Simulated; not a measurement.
**W12H3C13: nudged elastic band (part 4 of 4)**

W12H3C13 (slab, 28 atoms in the cell); DFT PBE, scalar-relativistic, plane waves, PAW, PAW set soft_1, no spin polarisation; cutoff 420 eV, 3×3×1 k-mesh, Gaussian smearing of 0.05 eV. The structure derives from an entry of the Crystallography Open Database. The input holds or restrains some coordinates. It belongs to a series of runs on one base structure; here: band between the two ends.

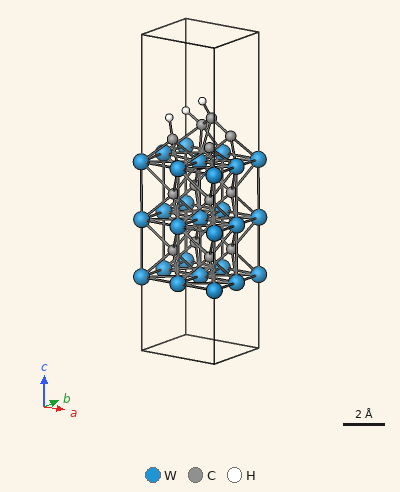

The structure as given in the input (ball-and-stick view of the cell of the calculation, with the vacuum cut short, seen slightly off an axis).

The last band as extended XYZ (Å, eV, eV/Å)
```
28
Lattice="5.8108 0.0000 0.0000 -2.9054 5.0323 0.0000 0.0000 0.0000 19.1004" Properties=species:S:1:pos:R:3:forces:R:3 image=0 energy=-127931.31152
W     0.0000    0.0000    1.0000   -0.0226  -0.0170   0.9039
C     1.4527    0.8387    2.4201    0.0041  -0.0698  -0.8672
W     0.0033    0.0042    3.8462    0.0006  -0.0007   0.0000
C     1.4664    0.8366    5.2198   -0.0004   0.0011   0.0001
W    -0.0234   -0.0047    6.7198   -0.0019  -0.0029  -0.0032
C     1.4780    0.7778    7.9427    0.0056  -0.0017  -0.0042
W    -1.4527    2.5162    1.0000   -0.0001   0.0089   0.9785
C     0.0000    3.3549    2.4201   -0.0748   0.0046  -0.9173
W    -1.4519    2.5227    3.8561   -0.0004  -0.0002  -0.0017
C    -0.0049    3.3466    5.2497   -0.0002  -0.0023   0.0016
W    -1.4767    2.5167    6.7677   -0.0003  -0.0019  -0.0018
C     0.3184    3.5137    8.2863    0.0045  -0.0031   0.0046
W     2.9054    0.0000    1.0000    0.0135  -0.0080   0.8771
C     4.3581    0.8387    2.4201    0.0265   0.0245  -0.8862
W     2.9110    0.0014    3.8472    0.0004   0.0004   0.0024
C     4.3454    0.8706    5.2496    0.0002   0.0019   0.0003
W     2.9266   -0.0074    6.7222   -0.0029   0.0007   0.0014
C     4.3802    0.8197    7.8566    0.0006   0.0017  -0.0013
W     1.4527    2.5162    1.0000   -0.0202   0.0005   0.8086
C     2.9054    3.3549    2.4201    0.0715   0.0557  -0.8970
W     1.4528    2.5157    3.8420    0.0011   0.0013   0.0026
C     2.9026    3.3386    5.2382   -0.0001   0.0005   0.0012
W     1.4318    2.4669    6.6739   -0.0015   0.0009  -0.0053
C     2.7797    3.3883    8.0109   -0.0054  -0.0008   0.0038
C     1.6160    3.0951    8.7990    0.0032   0.0007  -0.0003
H     1.3871    0.6437    9.0193   -0.0013  -0.0008   0.0011
H     1.6652    2.4911    9.7063   -0.0013   0.0039  -0.0010
H    -0.5267    3.1718    8.9202    0.0012   0.0018  -0.0009
28
Lattice="5.8108 0.0000 0.0000 -2.9054 5.0323 0.0000 0.0000 0.0000 19.1004" Properties=species:S:1:pos:R:3:forces:R:3 image=1 energy=-127930.27785
W     0.0000    0.0000    1.0000    0.0109  -0.0118   0.9765
C     1.4527    0.8387    2.4201    0.0328  -0.1431  -0.8871
W     0.0128   -0.0016    3.8562    0.0168  -0.0033  -0.0192
C     1.4905    0.8344    5.2130    0.0666  -0.0027  -0.0272
W     0.0516   -0.0215    6.7877    0.0654  -0.0153  -0.0764
C     1.5296    0.8346    7.9717   -0.0023  -0.2693  -0.1294
W    -1.4527    2.5162    1.0000    0.0146   0.0079   0.9548
C     0.0000    3.3549    2.4201   -0.0332  -0.0103  -0.9819
W    -1.4430    2.5193    3.8544    0.0201   0.0046  -0.0010
C     0.0080    3.3487    5.2344    0.0398  -0.0244   0.0407
W    -1.4268    2.4966    6.7659    0.0746   0.0043   0.0446
C     0.2780    3.4040    8.1703    0.4409   0.0694   0.3256
W     2.9054    0.0000    1.0000    0.0605  -0.0020   0.8692
C     4.3581    0.8387    2.4201    0.1243  -0.0124  -0.8969
W     2.9206    0.0009    3.8443    0.0192  -0.0061  -0.0194
C     4.3867    0.8597    5.2549    0.0077   0.0426  -0.0074
W     2.9763   -0.0009    6.7106    0.1025  -0.0161  -0.0278
C     4.4213    0.8092    7.8816    0.1497  -0.0916  -0.1022
W     1.4527    2.5162    1.0000   -0.0135   0.0124   0.7509
C     2.9054    3.3549    2.4201    0.1691   0.0496  -0.9215
W     1.4624    2.5149    3.8316    0.0151  -0.0080  -0.0102
C     2.9268    3.3430    5.2410    0.0386  -0.0348  -0.0023
W     1.4657    2.4650    6.6252    0.0928  -0.1052  -0.0117
C     2.7892    3.3074    8.0336   -0.0067   0.1503  -0.0385
C     1.6073    2.8991    8.7415   -0.3006   0.7483   0.0087
H     2.4118    0.6272    8.6580   -1.1967  -0.0175   0.2590
H     1.5233    2.4260    9.7176    0.1907  -0.1735   0.0030
H    -0.4998    3.2637    8.9342   -0.1997  -0.1419  -0.0730
28
Lattice="5.8108 0.0000 0.0000 -2.9054 5.0323 0.0000 0.0000 0.0000 19.1004" Properties=species:S:1:pos:R:3:forces:R:3 image=2 energy=-127930.43646
W     0.0000    0.0000    1.0000    0.0021  -0.0172   1.0566
C     1.4527    0.8387    2.4201   -0.0571  -0.0793  -0.9436
W    -0.0015    0.0027    3.8667   -0.0251   0.0065   0.0126
C     1.4360    0.8357    5.2351   -0.0962   0.0026   0.0408
W    -0.0107   -0.0087    6.8371   -0.1097   0.0204   0.0815
C     1.5237    1.0360    8.0681   -0.0082   0.3478   0.1653
W    -1.4527    2.5162    1.0000   -0.0356  -0.0179   0.9675
C     0.0000    3.3549    2.4201   -0.1022   0.0453  -0.9130
W    -1.4591    2.5166    3.8534   -0.0268  -0.0042  -0.0049
C    -0.0247    3.3672    5.2032   -0.0583   0.0327  -0.0545
W    -1.4908    2.4989    6.7330   -0.1268  -0.0002  -0.0442
C    -0.0516    3.3688    7.9401   -0.5531  -0.0561  -0.3818
W     2.9054    0.0000    1.0000    0.0132   0.0323   0.9537
C     4.3581    0.8387    2.4201    0.0189  -0.0106  -0.9351
W     2.9026    0.0053    3.8529   -0.0311   0.0065   0.0111
C     4.3751    0.8279    5.2608   -0.0204  -0.0551   0.0117
W     2.8842    0.0110    6.7400   -0.1622   0.0221   0.0528
C     4.3023    0.8822    7.9569   -0.2098   0.1351   0.1384
W     1.4527    2.5162    1.0000    0.0001   0.0149   0.8338
C     2.9054    3.3549    2.4201    0.0221   0.0828  -0.9498
W     1.4486    2.5207    3.8375   -0.0221   0.0103   0.0069
C     2.8938    3.3684    5.2434   -0.0576   0.0448   0.0072
W     1.3911    2.5416    6.6459   -0.1245   0.1339   0.0344
C     2.7898    3.2061    8.0558    0.0096  -0.1800   0.0281
C     1.8425    2.3519    8.7470    0.3899  -0.9513   0.0219
H     3.1768    0.6441    8.5147    1.3319   0.0268  -0.2565
H     1.3940    2.5693    9.7120   -0.2124   0.2463  -0.0177
H    -0.3500    3.3574    8.9858    0.2513   0.1607   0.0767
28
Lattice="5.8108 0.0000 0.0000 -2.9054 5.0323 0.0000 0.0000 0.0000 19.1004" Properties=species:S:1:pos:R:3:forces:R:3 image=3 energy=-127931.23612
W     0.0000    0.0000    1.0000   -0.0362   0.0210   0.9918
C     1.4527    0.8387    2.4201   -0.0418  -0.0801  -0.9629
W    -0.0032   -0.0012    3.8617   -0.0003  -0.0014  -0.0016
C     1.4285    0.8383    5.2302    0.0021  -0.0020   0.0015
W     0.0070   -0.0110    6.7922    0.0074  -0.0037  -0.0098
C     1.5807    1.0076    8.0300    0.0002  -0.0059   0.0021
W    -1.4527    2.5162    1.0000   -0.0330  -0.0366   0.9440
C     0.0000    3.3549    2.4201   -0.0847   0.0389  -0.8698
W    -1.4621    2.5143    3.8497   -0.0003  -0.0005   0.0013
C    -0.0275    3.3651    5.1923    0.0030  -0.0018   0.0013
W    -1.4829    2.5099    6.7207    0.0011   0.0009   0.0037
C    -0.0677    3.3787    7.9113    0.0000  -0.0089   0.0131
W     2.9054    0.0000    1.0000    0.0213   0.0349   0.9442
C     4.3581    0.8387    2.4201   -0.0264  -0.0077  -0.9473
W     2.9010    0.0060    3.8497   -0.0004   0.0004   0.0014
C     4.3737    0.8209    5.2753   -0.0007  -0.0025   0.0018
W     2.8795    0.0110    6.7250   -0.0008  -0.0018  -0.0063
C     4.3598    0.8428    7.9847    0.0046  -0.0062   0.0066
W     1.4527    2.5162    1.0000   -0.0388   0.0164   0.8010
C     2.9054    3.3549    2.4201    0.0418   0.0476  -0.9590
W     1.4478    2.5167    3.8370    0.0009  -0.0009  -0.0022
C     2.8892    3.3693    5.2323    0.0005  -0.0015  -0.0044
W     1.3757    2.5566    6.6569    0.0069   0.0000  -0.0002
C     2.8153    3.1510    8.0396    0.0127   0.0108  -0.0114
C     1.9556    2.2218    8.7450   -0.0238  -0.0396  -0.0057
H     4.1283    0.8417    9.0497    0.1396   0.0244   0.0705
H     1.4679    2.4853    9.6904    0.0285  -0.0057  -0.0076
H    -0.2156    3.4668    8.9879    0.0167   0.0114   0.0040
28
Lattice="5.8108 0.0000 0.0000 -2.9054 5.0323 0.0000 0.0000 0.0000 19.1004" Properties=species:S:1:pos:R:3:forces:R:3 image=4 energy=-127930.94915
W     0.0000    0.0000    1.0000    0.0035   0.0068   0.9037
C     1.4527    0.8387    2.4201    0.0199  -0.1509  -0.9350
W    -0.0003   -0.0071    3.8453    0.0021  -0.0117  -0.0068
C     1.4711    0.8244    5.2296    0.0118  -0.0136  -0.0153
W     0.0281   -0.0105    6.7275    0.0337  -0.0403  -0.0004
C     1.4432    0.9172    7.9978    0.0455  -0.0788  -0.0537
W    -1.4527    2.5162    1.0000    0.0130  -0.0141   0.8995
C     0.0000    3.3549    2.4201   -0.0476   0.0048  -0.9038
W    -1.4479    2.5029    3.8501    0.0080  -0.0039  -0.0022
C     0.0019    3.3479    5.2416    0.0019  -0.0191  -0.0036
W    -1.4250    2.4581    6.7403    0.0130  -0.0294  -0.0038
C     0.0874    2.9978    8.2355    0.0208  -0.2752   0.2723
W     2.9054    0.0000    1.0000   -0.0027  -0.0031   0.9701
C     4.3581    0.8387    2.4201    0.0172  -0.0527  -0.8705
W     2.9030   -0.0127    3.8630    0.0001  -0.0145   0.0063
C     4.3385    0.8143    5.2786    0.0071  -0.0146   0.0087
W     2.9241   -0.0178    6.7659    0.0137  -0.0258  -0.0620
C     4.3337    0.8028    8.0253   -0.0143  -0.0495  -0.0274
W     1.4527    2.5162    1.0000    0.0031  -0.0103   0.7303
C     2.9054    3.3549    2.4201    0.1391  -0.0053  -0.9163
W     1.4571    2.5096    3.8266    0.0008  -0.0091  -0.0067
C     2.9135    3.3286    5.2013    0.0223  -0.0360   0.0130
W     1.4873    2.5501    6.6364    0.0155   0.0024  -0.0448
C     2.9907    3.3825    7.8262   -0.0233  -0.0462   0.0163
C     1.1910    2.1065    8.7347    0.0153  -0.0673  -0.0590
H     4.4402    0.7950    9.1108    0.0147  -0.0683  -0.0002
H     1.7923    2.4817    9.5748   -0.0294  -0.1534   0.0478
H    -0.2610    3.4538    9.1494   -0.3049   1.1792   0.0436
28
Lattice="5.8108 0.0000 0.0000 -2.9054 5.0323 0.0000 0.0000 0.0000 19.1004" Properties=species:S:1:pos:R:3:forces:R:3 image=5 energy=-127929.66916
W     0.0000    0.0000    1.0000   -0.0125   0.0057   0.9483
C     1.4527    0.8387    2.4201    0.0384  -0.0853  -0.9278
W    -0.0017    0.0028    3.8525    0.0003   0.0018  -0.0067
C     1.4591    0.8330    5.2377   -0.0028  -0.0017  -0.0004
W    -0.0024    0.0245    6.7363    0.0013   0.0077   0.0013
C     1.3966    0.9665    8.0401    0.0054   0.0099   0.0078
W    -1.4527    2.5162    1.0000    0.0020  -0.0172   0.9385
C     0.0000    3.3549    2.4201   -0.0624   0.0624  -0.9162
W    -1.4529    2.5130    3.8517    0.0005  -0.0005   0.0036
C    -0.0035    3.3621    5.2365   -0.0006   0.0022   0.0021
W    -1.4388    2.4973    6.7331   -0.0069  -0.0066  -0.0057
C     0.0933    3.2427    7.9894   -0.0027   0.0023   0.0026
W     2.9054    0.0000    1.0000    0.0016   0.0071   1.0495
C     4.3581    0.8387    2.4201   -0.0456  -0.0236  -0.9102
W     2.9010   -0.0038    3.8688    0.0000   0.0012  -0.0041
C     4.3336    0.8224    5.2703   -0.0016  -0.0010   0.0021
W     2.9022    0.0070    6.8113   -0.0013   0.0128   0.0021
C     4.3534    0.8454    8.0365   -0.0018  -0.0019  -0.0009
W     1.4527    2.5162    1.0000    0.0009  -0.0005   0.7808
C     2.9054    3.3549    2.4201    0.0784   0.0493  -0.9624
W     1.4535    2.5166    3.8326    0.0013  -0.0021   0.0028
C     2.9020    3.3546    5.1912   -0.0019   0.0016  -0.0007
W     1.4865    2.5384    6.6607   -0.0046  -0.0093  -0.0026
C     3.0107    3.4244    7.8126    0.0063  -0.0027   0.0041
C     1.1579    2.1791    8.7951   -0.0012  -0.0293  -0.0256
H     4.4266    0.8580    9.1269    0.0013   0.0018   0.0009
H     1.8237    2.6242    9.5415   -0.0055   0.0037   0.0091
H    -0.0042    2.4150    9.1193    0.0135   0.0123   0.0079
28
Lattice="5.8108 0.0000 0.0000 -2.9054 5.0323 0.0000 0.0000 0.0000 19.1004" Properties=species:S:1:pos:R:3:forces:R:3 image=6 energy=-127930.16269
W     0.0000    0.0000    1.0000    0.0085   0.0135   0.9346
C     1.4527    0.8387    2.4201   -0.0004   0.0333  -0.9544
W     0.0004   -0.0011    3.8519   -0.0013  -0.0001  -0.0002
C     1.4525    0.8380    5.2370    0.0020  -0.0052   0.0000
W    -0.0122    0.0168    6.7250    0.0011  -0.0007  -0.0039
C     1.4528    0.8201    8.0217   -0.0011  -0.0033   0.0086
W    -1.4527    2.5162    1.0000   -0.0001  -0.0136   0.9563
C     0.0000    3.3549    2.4201   -0.0138  -0.0228  -0.9523
W    -1.4528    2.5148    3.8530    0.0001  -0.0035  -0.0013
C     0.0092    3.3457    5.2252    0.0017  -0.0035   0.0013
W    -1.4527    2.5278    6.7617    0.0000   0.0020  -0.0024
C    -0.0394    3.4388    7.8545   -0.0003   0.0041  -0.0010
W     2.9054    0.0000    1.0000   -0.0087   0.0135   0.9344
C     4.3581    0.8387    2.4201   -0.0003   0.0291  -0.8946
W     2.9049   -0.0011    3.8519    0.0006   0.0015   0.0001
C     4.3579    0.8309    5.2306    0.0011  -0.0037   0.0000
W     2.9175    0.0168    6.7250    0.0016  -0.0017  -0.0033
C     4.3583    0.8463    7.9921   -0.0024   0.0031  -0.0009
W     1.4527    2.5162    1.0000   -0.0001  -0.0246   0.9283
C     2.9054    3.3549    2.4201    0.0130  -0.0225  -0.9521
W     1.4526    2.5140    3.8510   -0.0005  -0.0022   0.0041
C     2.8958    3.3457    5.2254    0.0007  -0.0024  -0.0017
W     1.4527    2.5315    6.7551    0.0005   0.0092  -0.0059
C     2.9448    3.4390    7.8545   -0.0001   0.0005  -0.0012
C     1.4529    1.7079    9.0790   -0.0018  -0.0039   0.0012
H     4.3586    0.8867    9.0827   -0.0007  -0.0007   0.0031
H     2.3785    1.9730    9.6018   -0.0010   0.0026   0.0012
H     0.5274    1.9732    9.6016    0.0017   0.0021   0.0017
```

Summary

```tsv
quantity	value
outcome	converged under the restraints of the input
highest image above the start	1.643 eV
highest image above the end	0.494 eV
electrons treated	223
wall time	34 min (CPU time 1.8 h)
peak memory	3.9 GiB
```

Notes

Spin–orbit coupling is left out, which matters for W.

Hardware used: 4 threads of Intel Xeon Platinum 8488C (Sapphire Rapids). The host was shared with other jobs. The program was a development build.
